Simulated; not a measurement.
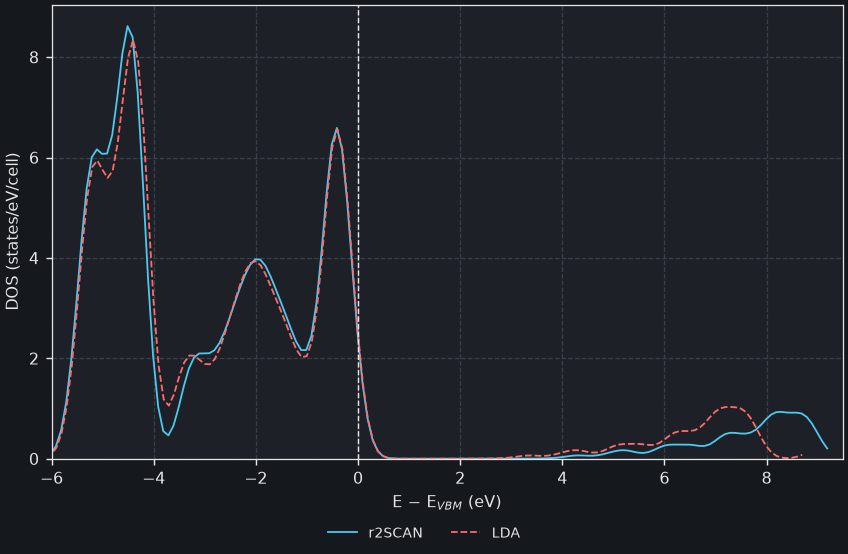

Total densities of states of fluorite-type CdF2, space group Fm-3m (No. 225), 3 atoms in the primitive cell (cubic a = 5.388 Å), by two methods on the same cell. The DOS curves are built from the levels of the k mesh with Gaussians 0.55 eV wide, which also blur the band edges; ripples of that width can come from the mesh. Each is counted from its own valence-band top.

### How do the methods compare?

r2SCAN gives a gap of 3.79 eV and LDA gives a gap of 2.81 eV.

Settings. r2SCAN: built-in PAW, no spin polarisation, no spin-orbit coupling, 9×9×9 k mesh, 500 eV cutoff, Fermi-Dirac smearing of 0.05 eV. LDA: built-in PAW, no spin polarisation, no spin-orbit coupling, 9×9×9 k mesh, 420 eV cutoff, Fermi-Dirac smearing of 0.05 eV.

Gaps are the smallest over all k points computed. The cell is at 0 GPa in r2SCAN and −6 GPa in LDA. The PAW data sets were made with another functional. LDA, GGA and most meta-GGA functionals understate gaps.

Wall times with 3 atoms in the input: LDA band structure, 0.8 s; r2SCAN band structure, 2 s. They ran on 2 threads of AMD EPYC 9R45 (Zen 5). This isn't a like-for-like benchmark. The hosts were shared, and the program was a development build.
